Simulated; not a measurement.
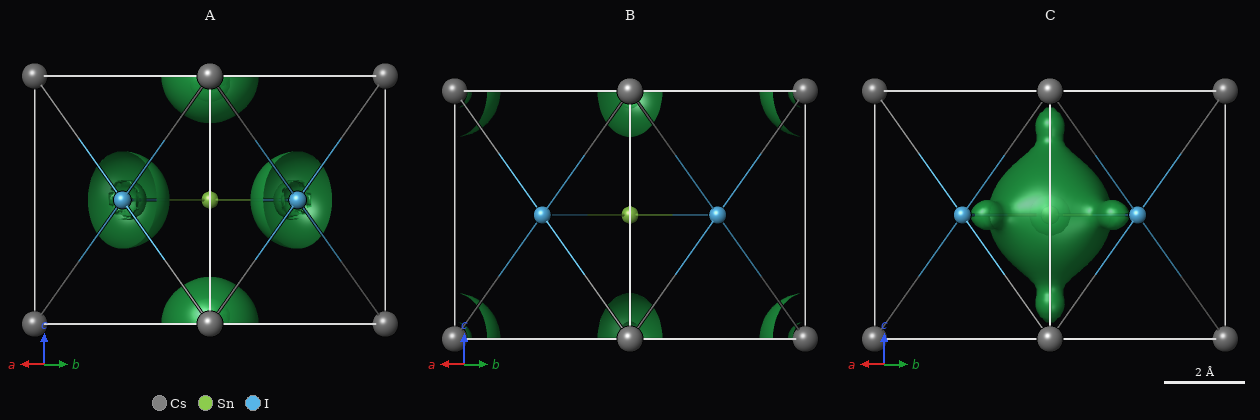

CsSnI3: densities of the states in three energy windows, as isosurfaces (each at a level of its own) in the conventional cell.

Space group Pm-3m. Spin-orbit coupling, left out here, splits and shifts the levels of such heavy elements, by tenths of an eV up to several eV.

Method: DFT r2SCAN, scalar-relativistic, plane waves, PAW.

The plotted fields are those of the smooth pseudo-waves, so they aren't physical inside the PAW spheres.

Question: Match the panels to the energy ranges (zero at the valence-band maximum): −9.60 to −9.50 eV, −8.9 to −6.4 eV and −5.1 to 0.0 eV.

Answer: Panel A: −5.1 to 0.0 eV, the whole upper valence band, mainly I 5p (90 %).
Panel B: −9.60 to −9.50 eV, a separate group of bands, mainly Cs 5p (over 95 %).
Panel C: −8.9 to −6.4 eV, a separate group of bands, mainly Sn 5s (65 %) and I 5p (30 %).
The characters are Löwdin shares on a minimal set of atomic orbitals.

The run took 18 s on 2 threads of Arm Neoverse N1 (shared host), peak memory 0.98 GiB.
